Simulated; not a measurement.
**C: a changed input and its effect**

System: C (P6₃/mmc, 4 atoms in the cell).
Method of run A: DFT PBE+D3(BJ), scalar-relativistic, plane waves, PAW, no spin polarisation.

The structure derives from an entry of the Crystallography Open Database. Text and figures count atoms from 1; the logs count them from 0 in places.

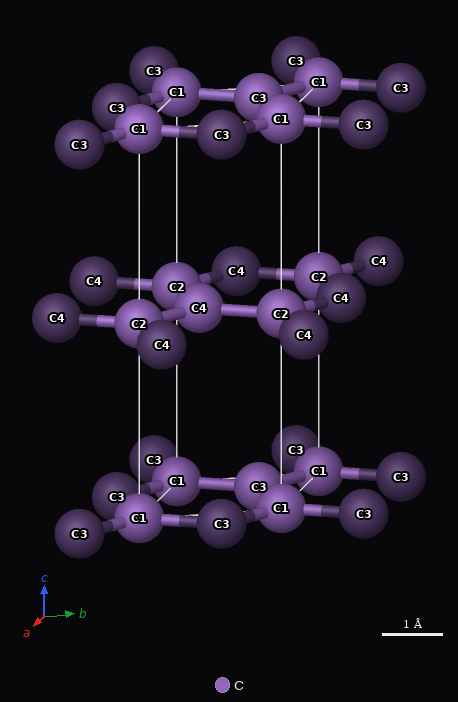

Fig. 1: The input geometry (ball-and-stick view of the cell of the calculation, seen slightly off an axis; neighbours outside the cell are drawn fainter; atoms are numbered from 1 in the order of the input). Near neighbours in the crystal (not all of them lie inside the picture): C has 3 C at 1.42 Å.

## Input file, run A
```yaml
crystal:
  lattice:
    - [2.4649634462, 0.0, 0.0]
    - [-1.2324817231, 2.1347209638, 0.0]
    - [0.0, 0.0, 6.7405386541]
  atoms:
    - { symbol: C, position: [0.0, 0.0, 0.0025000114] }
    - { symbol: C, position: [0.0, 0.0, 0.5025000114] }
    - { symbol: C, position: [0.3333333333, 0.6666666667, 0.0024999886] }
    - { symbol: C, position: [0.6666666667, 0.3333333333, 0.5024999886] }
basis:
  ecutwfc: 420
kpoints:
  mp_grid: { grid: [15, 15, 5] }
hamiltonian:
  xc: pbe
  dispersion: d3bj
scf:
  occupations: { method: gaussian, width: 0.1 }
output:
  forces: true
  stress: true
  eigenvalues: true
```

Launched with:
```bash
dft run input.yaml --threads 2 --pin off --max-ram 6144MiB --backend cpu --events-out ev --progress --plain --runs-dir out
```

Hardware: 2 threads of an x86-64 CPU, shared host.

## Output, shortened to warnings, some set-up lines, iterations and results (run A)
```
Basis set: ecut = 420 eV, 665 PW (Γ), exchange–correlation on 36×36×96 points (8 copies of the dense FFT grid, shifted against one another)
Symmetry: 24 space group operations
k-points: 81 of 1125
Initial density: superposition of atomic densities (neutral atoms: chi_scale 0, normalization atom), corrected by the library's trained network
[...]
SCF iter   1: F=—  HF=-1004.337613 eV  |F-HF|=—  |Δ(HF+E_count)|=         —  Δρ=2.59e-3  dr2=1.99e-3  ethr=1.77e-3  ⟨swp⟩=5.5  Hψ=5290  notcnv=0
SCF iter   2: F=—  HF=-1004.338153 eV  |F-HF|=—  |Δ(HF+E_count)|=   5.40e-4  Δρ=1.57e-3  dr2=8.79e-4  ethr=1.24e-5  ⟨swp⟩=1.9  Hψ=2010  notcnv=0
SCF iter   3: F=—  HF=-1004.338134 eV  |F-HF|=—  |Δ(HF+E_count)|=   1.89e-5  Δρ=2.93e-4  dr2=1.20e-5  ethr=5.49e-6  ⟨swp⟩=2.1  Hψ=1621  notcnv=0
SCF iter   4: F=—  HF=-1004.338161 eV  |F-HF|=—  |Δ(HF+E_count)|=   2.69e-5  Δρ=5.70e-5  dr2=7.51e-7  ethr=7.49e-8  ⟨swp⟩=2.3  Hψ=1552  notcnv=0
SCF iter   5: F=-1004.338162 eV  HF=-1004.338162 eV  |F-HF|=9.24e-9  |Δ(HF+E_count)|=   3.65e-7  Δρ=1.29e-5  dr2=2.80e-8  ethr=4.70e-9  ⟨swp⟩=2.4  Hψ=1618  notcnv=0
SCF iter   6: F=-1004.338162 eV  HF=-1004.338162 eV  |F-HF|=2.86e-10  |Δ(HF+E_count)|=   2.92e-9  Δρ=1.93e-6  dr2=4.21e-10  ethr=1.75e-10  ⟨swp⟩=2.2  Hψ=3627  notcnv=0
SCF 1 converged in 6 iterations: F = -1004.338162 eV  dr2 = 4.21e-10
SCF converged after 6 iterations
Free energy (F): -1004.338162 eV
Harris-Foulkes:  -1004.338162 eV  (|F-HF|=2.86e-10)
Internal energy: -1004.337164 eV  (E = F + TS)
E sigma→0 (E₀):  -1004.337663 eV
Entropy (-TS):   -0.000998 eV (-0.249 meV/atom)
Fermi energy:    6.927083 eV
--- Per-component energies (eV) ---
  E_band       = -35.119312
  E_kinetic    = 363.780039
  E_local      = -615.772383  (includes V_loc(G=0)·N_el)
  E_nonlocal   = 109.223760
  E_hartree    = 186.349495
  E_xc         = -192.075708
  E_vxc        = -237.829415  (∫ρ·V_xc dr)
  E_paw        = -397.381015  (= ΣΔE_a)
  E_vpaw       = -27.220058  (= ΣTr[D̂ρ^β])
  E_aug_tail   = 0.000030  (compensation charges beyond the density's cutoff)
  E_ewald      = -457.839303
  E_disp       = -0.622078  (pairwise vdW)
  E_smearing   = -0.000998  (= −TS)
  E_closure    = 0.000000  (closes the sum)
  Σ components = -1004.338162   (vs F -1004.338162, Δ=0.00e0)
--- Forces (eV/Å), atoms counted from 1 ---
  atom   1  C     -0.00000000     0.00000000    -0.00000000
  atom   2  C      0.00000000    -0.00000000     0.00000000
  atom   3  C     -0.00000000    -0.00000000     0.00000000
  atom   4  C      0.00000000     0.00000000    -0.00000000
  max |Σ_I F_I| component: 1.48e-16 eV/Å
--- Stress (GPa, compression-positive) ---
        0.026149      -0.000000       0.000000
       -0.000000       0.026149       0.000000
        0.000000       0.000000      -0.046449
  P = ⅓ Tr σ = 0.0019 GPa (0.019 kbar)
```

For run B the input was changed thus:
```diff
-  ecutwfc: 420
+  ecutwfc: "44.1 Ry"
-  mp_grid: { grid: [15, 15, 5] }
+  mp_grid: { grid: [5, 5, 2] }
+  n_extra_bands: 1
```

What does this change do to the results?

The free energy of run B is 5.6 meV per atom higher, the joint effect of these numerical settings. A gap of 2.54 eV opens on the mesh, where run A has none. Between meshes this is a matter of sampling: the true gap is no larger than the smaller value. The number of SCF iterations is the same. The irreducible k-points go from 81 to 10. The plane waves at Γ go from 665 to 1167.

## Output, shortened to warnings, some set-up lines, iterations and results (run B)
```
Basis set: ecut = 600.0110667240353 eV, 1167 PW (Γ), exchange–correlation on 40×40×108 points (8 copies of the dense FFT grid, shifted against one another)
Symmetry: 24 space group operations
k-points: 10 of 50
Initial density: superposition of atomic densities (neutral atoms: chi_scale 0, normalization atom), corrected by the library's trained network
[...]
SCF iter   1: F=—  HF=-1004.315601 eV  |F-HF|=—  |Δ(HF+E_count)|=         —  Δρ=2.98e-3  dr2=2.55e-3  ethr=1.77e-3  ⟨swp⟩=4.9  Hψ=562  notcnv=0
SCF iter   2: F=—  HF=-1004.315489 eV  |F-HF|=—  |Δ(HF+E_count)|=   1.12e-4  Δρ=1.17e-3  dr2=2.32e-4  ethr=1.60e-5  ⟨swp⟩=2.5  Hψ=248  notcnv=0
SCF iter   3: F=—  HF=-1004.315680 eV  |F-HF|=—  |Δ(HF+E_count)|=   1.92e-4  Δρ=5.20e-4  dr2=5.40e-5  ethr=1.45e-6  ⟨swp⟩=2.0  Hψ=170  notcnv=0
SCF iter   4: F=—  HF=-1004.315670 eV  |F-HF|=—  |Δ(HF+E_count)|=   1.07e-5  Δρ=2.03e-4  dr2=3.12e-6  ethr=3.37e-7  ⟨swp⟩=2.0  Hψ=166  notcnv=0
SCF iter   5: F=-1004.315683 eV  HF=-1004.315683 eV  |F-HF|=1.24e-7  |Δ(HF+E_count)|=   1.33e-5  Δρ=1.68e-5  dr2=2.79e-8  ethr=1.95e-8  ⟨swp⟩=2.1  Hψ=170  notcnv=0
SCF iter   6: F=-1004.315683 eV  HF=-1004.315683 eV  |F-HF|=1.05e-9  |Δ(HF+E_count)|=   1.32e-7  Δρ=2.44e-6  dr2=9.21e-10  ethr=1.74e-10  ⟨swp⟩=2.6  Hψ=396  notcnv=0
SCF 1 converged in 6 iterations: F = -1004.315683 eV  dr2 = 9.21e-10
SCF converged after 6 iterations
Free energy (F): -1004.315683 eV
Harris-Foulkes:  -1004.315683 eV  (|F-HF|=1.05e-9)
Internal energy: -1004.315683 eV  (E = F + TS)
E sigma→0 (E₀):  -1004.315683 eV
Fermi energy:    6.957020 eV
--- Per-component energies (eV) ---
  E_band       = -35.032984
  E_kinetic    = 363.833810
  E_local      = -615.973673  (includes V_loc(G=0)·N_el)
  E_nonlocal   = 109.356367
  E_hartree    = 186.413305
  E_xc         = -192.035214
  E_vxc        = -237.776335  (∫ρ·V_xc dr)
  E_paw        = -397.448902  (= ΣΔE_a)
  E_vpaw       = -27.299838  (= ΣTr[D̂ρ^β])
  E_aug_tail   = 0.000005  (compensation charges beyond the density's cutoff)
  E_ewald      = -457.839303
  E_disp       = -0.622078  (pairwise vdW)
  E_smearing   = -0.000000  (= −TS)
  E_closure    = 0.000000  (closes the sum)
  Σ components = -1004.315683   (vs F -1004.315683, Δ=0.00e0)
--- Forces (eV/Å), atoms counted from 1 ---
  atom   1  C     -0.00000000     0.00000000    -0.00000000
  atom   2  C     -0.00000000    -0.00000000     0.00000000
  atom   3  C      0.00000000    -0.00000000     0.00000000
  atom   4  C     -0.00000000     0.00000000    -0.00000000
  max |Σ_I F_I| component: 2.96e-16 eV/Å
--- Stress (GPa, compression-positive) ---
        0.416105      -0.000000       0.000000
       -0.000000       0.416105       0.000000
        0.000000       0.000000      -0.567029
  P = ⅓ Tr σ = 0.0884 GPa (0.884 kbar)
```

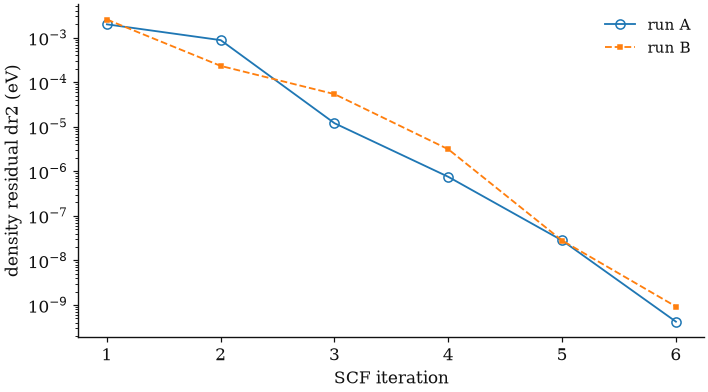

Fig. 2: Convergence of the two runs: density residual dr2 against the SCF iteration. Run A takes 6 iterations in all, and run B takes 6.

## The two runs side by side

| quantity | run A | run B |
| --- | --- | --- |
| outcome | converged | converged |
| free energy per atom (eV) | −251.0845 | −251.0789 |
| gap on the mesh (eV) | 0.00 | 2.54 |
| pressure (GPa) | 0.00 | 0.09 |
| largest force (eV/Å) | 0.000 | 0.000 |
| SCF iterations | 6 | 6 |
| irreducible k-points | 81 | 10 |
| plane waves at Γ | 665 | 1167 |

For run B: These settings are looser than, or depart from, a standard set-up, so the numbers are not reference values for this system.

Run times: of two timed runs behind this (inputs of 4 atoms), the shorter took 0.24 s of wall time and the longer 0.79 s, on 2 threads (processor not recorded). Among them: PBE+D3(BJ) single point, 0.79 s. The program was a development build.
